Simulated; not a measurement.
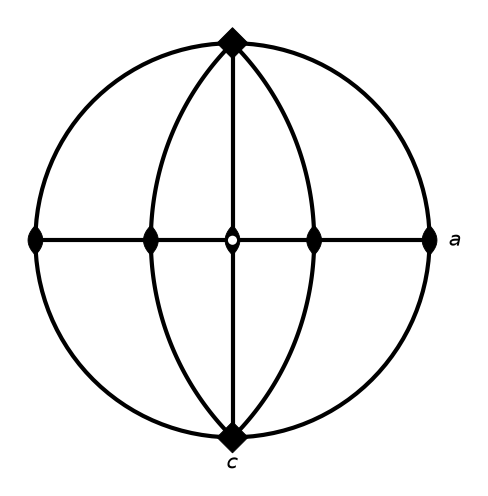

Stereographic projection: heavy lines are mirror planes (a heavy rim: a mirror in the plane of the page); lens, triangle, square and hexagon are 2-, 3-, 4- and 6-fold axes, a lens in an open square is −4, a triangle in an open hexagon −6; thin dashed diameters join the ends of axes that lie in the page; a small open circle marks inversion. The b axis points at the viewer. Computed from the symmetry operations of a computed or model structure of composition Mo2N.

Which point group is this?

4/mmm (D4h), order 16, tetragonal system: one fourfold axis, four twofold axes, five mirror planes, an inversion centre.

Which physical properties does it allow?

It is centrosymmetric, so neither piezoelectric nor pyroelectric; it is not chiral.

The r2SCAN cell relaxation behind this (6 atoms in its input) took 4.5 min on one thread of Intel Xeon Platinum 8488C (Sapphire Rapids). The host was shared, and the program was a development build.
